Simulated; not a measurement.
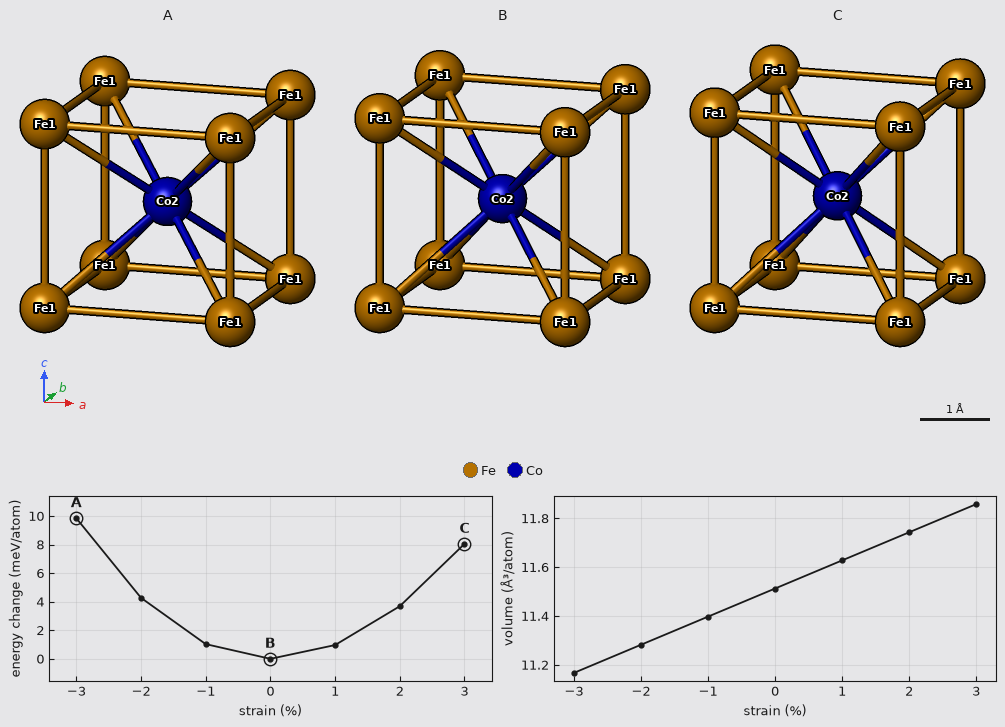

Members of a series of calculations on a crystal of FeCo (set up in Pm-3m), marked on the first curve. A ball-and-stick model of the cell of the calculation, seen slightly off an axis.

Computed with DFT PBE, scalar-relativistic, plane waves, PAW. Settings: plane-wave cutoff 420 eV; k-point mesh 14 × 14 × 14; occupations gaussian; smearing width 0.1 eV; collinear spin.

Q: Describe the series.

A: Strain along c alone, the other axes held, atoms relaxed. A (strain −3.0 %): energy change 9.8 meV/atom, volume 11.17 Å³ per atom. B (strain 0.0 %): energy change 0.0 meV/atom, volume 11.51 Å³ per atom. C (strain 3.0 %): energy change 8.0 meV/atom, volume 11.86 Å³ per atom. The rest compares A with C. The volume changes by +6.2 %, with a = b unchanged at 2.845 Å, c 2.760 → 2.930 Å (+6.2 %). Among the bonded contacts that change: Fe–Fe 2.760 → 2.930 Å, Co–Co 2.760 → 2.930 Å, Co–Fe 2.439 → 2.489 Å.

Run times: 7 of the runs behind this (PBE single point; inputs of 2 atoms) took 21 to 52 s of wall time each (median 50 s), on one thread (processor not recorded). The program was a development build.
